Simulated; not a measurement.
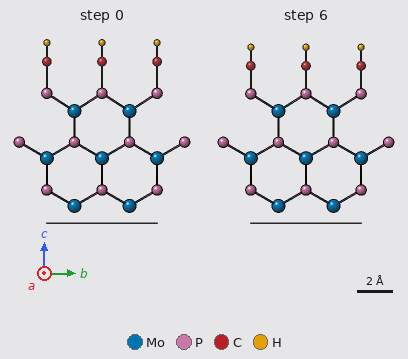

The structure of a slab of composition Mo$_{3}$P$_{3}$HC (cut from the P-6m2 phase) before (left) and after (right) a constrained relaxation, at one scale.

A ball-and-stick model of the 2 × 2 repeat of the cell, outlined in the plane, without the vacuum, seen along the a axis.

Case: CH put at a top P site. The slab is the (1 0 0) face of MoP with CH on it. 3 atoms are held fixed.

Level of theory: DFT PBEsol, scalar-relativistic, plane waves, PAW.

The input:
```yaml
crystal:
  lattice:
    - [3.1741350969, 0.0, 0.0]
    - [0.0, 3.2062346803, 0.0]
    - [0.0, 0.0, 26.5789215952]
  atoms:
    - { symbol: Mo, position: [0.0, 0.5, 0.3198022903] }
    - { symbol: P, position: [0.5, 0.0, 0.3546253822] }
    - { symbol: Mo, position: [0.0, 0.0, 0.4242715658] }
    - { symbol: P, position: [0.5, 0.5, 0.4594581451] }
    - { symbol: Mo, position: [0.0, 0.5, 0.5273585178] }
    - { symbol: P, position: [0.5, 0.0, 0.5662847757] }
    - { symbol: C, position: [0.5, 0.0, 0.6355125656] }
    - { symbol: H, position: [0.5, 0.0, 0.6768987443] }
basis:
  ecutwfc: 420
kpoints:
  mp_grid: { grid: [9, 9, 1] }
hamiltonian:
  xc: pbesol
scf:
  occupations: { method: gaussian, width: 0.1 }
output:
  forces: true
  eigenvalues: true
  write_density: true
  write_potential: true
  elf: true
  volumetric_format: npy
relax:
  adjacent_minimum: "off"
  f_tol: 0.03
  max_steps: 70
  constraints: [{ sites: [0, 1, 2] }]
efield:
  axis: 3
  dipole_correction: true
  ramp_width: 0.04
```

Command:
```bash
dft run input.yaml --threads 2 --pin off --max-ram 5120MiB --backend cpu --events-out ev --progress --plain --runs-dir out
```

**What changed between the two?**

Over 5 accepted moves (6 points after the start) the energy falls by 0.535 eV per cell of the calculation. The largest force component left free by the constraints goes from 3.6 to 0.02 eV/Å. 1 step only repeated the SCF at the same geometry. The largest move is that of H8, 0.26 Å along the normal (−c). Largest moves by element: H 0.26 Å, C 0.24 Å, P 0.03 Å. Mo stays in place. The cell stays as it was. Near-neighbour distances that change, for instance: P6–C7 1.840 → 1.628 Å, C7–H8 1.100 → 1.080 Å, Mo5–P6 2.482 → 2.469 Å, P4–Mo5 2.403 → 2.413 Å.

Limits of the set-up: the periodic images lie only 3.2 Å apart, so the values are limited by the cell's size.

The PBEsol relaxation behind this (8 atoms in its input) took 29 s of wall time on 2 threads of AMD EPYC 9R45 (Zen 5), with a peak memory of 0.68 GiB. The host was shared, and the program was a development build.
